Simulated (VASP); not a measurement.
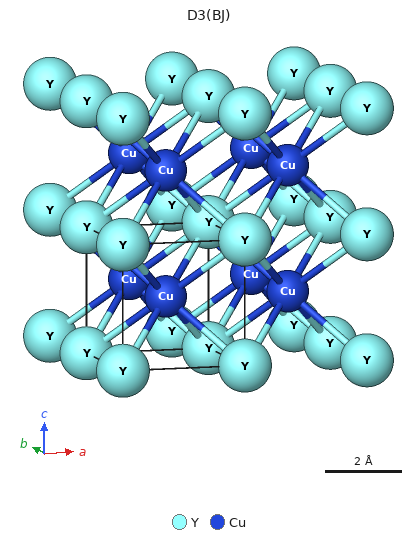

Solid YCu (set up in Pm-3m), relaxed (cell and atoms) with several dispersion corrections. The picture shows the result with D3(BJ). The picture is a ball-and-stick view of the cell of the calculation, repeated 2 × 2 × 2 with one cell outlined, seen slightly off an axis.

Computed with VASP 6.6.1: PBEsol, VASP PAW PBE potentials, recommended. Settings: plane-wave cutoff 600 eV; k-point mesh 8 × 8 × 8; occupations fermi-dirac; smearing width 0.05 eV; no spin polarisation.

| dispersion correction | volume (Å³/atom) | a (Å) |
| --- | --- | --- |
| D3(BJ) | 19.124 | 3.369 |
| rVV10 | 19.959 | 3.418 |
| none | 20.085 | 3.425 |
| D4 | 19.675 | 3.401 |
| D3 | ? | ? |

Question: One row is withheld. What does the calculation give there?

Answer: With D3 the volume falls between D3(BJ) (19.124) and D4 (19.675). The calculation gives 19.520 Å³/atom (a = 3.392 Å). In order of volume: D3(BJ) < D3 < D4 < rVV10 < none; the spread is 5.0 %.

Timing: 5 timed runs behind this (inputs of 2 atoms) took 78 s to 2.7 min of wall time each (median 81 s), on one MPI rank of Intel Xeon Platinum 8488C (Sapphire Rapids). The hosts were shared, so the times are rough.
